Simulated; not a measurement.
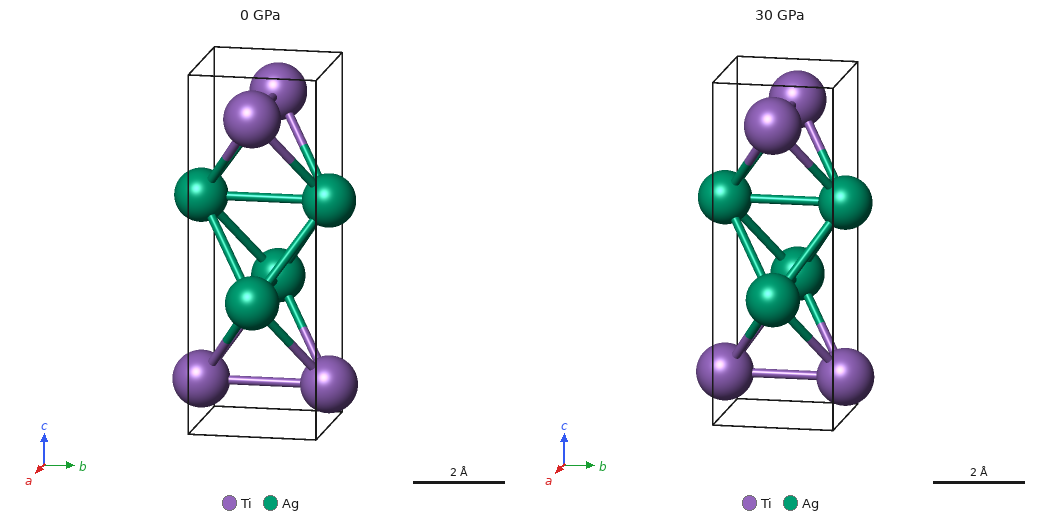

TiAg, space group P4/nmm (No. 129), relaxed (cell and atoms) under a series of hydrostatic pressures; the conventional cell is drawn at the lowest and the highest, to one scale (sticks follow a distance rule). The start was a structure listed in the Materials Project. It needn't be the stable form of this composition.

Alike in all runs: unnamed code; functional PBEsol; potentials built-in PAW; cutoff 420 eV; k mesh 9 × 9 × 4 on the run's cell of 4 atoms; occupations fermi-dirac, width 0.05 eV; no spin polarisation; no spin-orbit coupling.

```tsv
pressure (GPa)	volume (Å³/atom)	a (Å)	c (Å)
0.0	16.609	2.865	8.096
2.0	16.348	2.850	8.048
5.0	?	?	?
10.0	15.488	2.798	7.914
20.0	14.685	2.745	7.793
30.0	14.050	2.699	7.714
```

What equation of state do the given rows imply, and what volume does it predict for the missing row?

The fit gives V0 = 16.61 Å³/atom, B0 = 123 GPa and B0′ = 4.5, which puts the volume at 5.0 GPa at 16.00 Å³/atom. The run gave volume 15.994 Å³/atom; a 2.829 Å; c 7.991 Å.

Which axis yields most up to 30 GPa?

The a axis: a −5.8 %, c −4.7 %, against −15.4 % in volume.

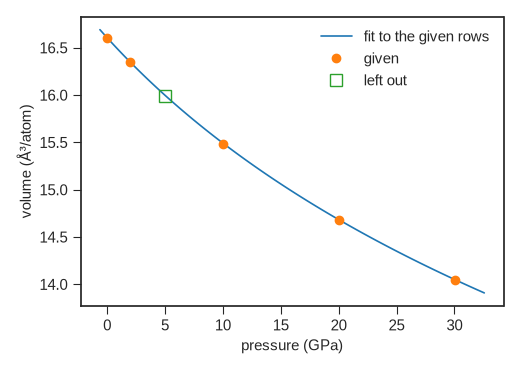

Volume against pressure, with the fit. The structure was kept in its own symmetry, so a change to another phase within this range wouldn't be seen.

Caveat: the plane-wave basis is chosen anew once the cell has moved, so the energies of steps on either side of that aren't comparable.

Timing: 6 timed runs behind this (PBEsol cell relaxation; inputs of 4 atoms) took 29 to 41 s of wall time each (median 33 s), on 2 threads of Arm Neoverse N1. Launch command: `dft run input.yaml --threads 2 --pin off --max-ram 5632MiB --backend cpu --events-out ev --progress --plain --runs-dir out`. The hosts were shared, so the times are rough. The program was a development build.
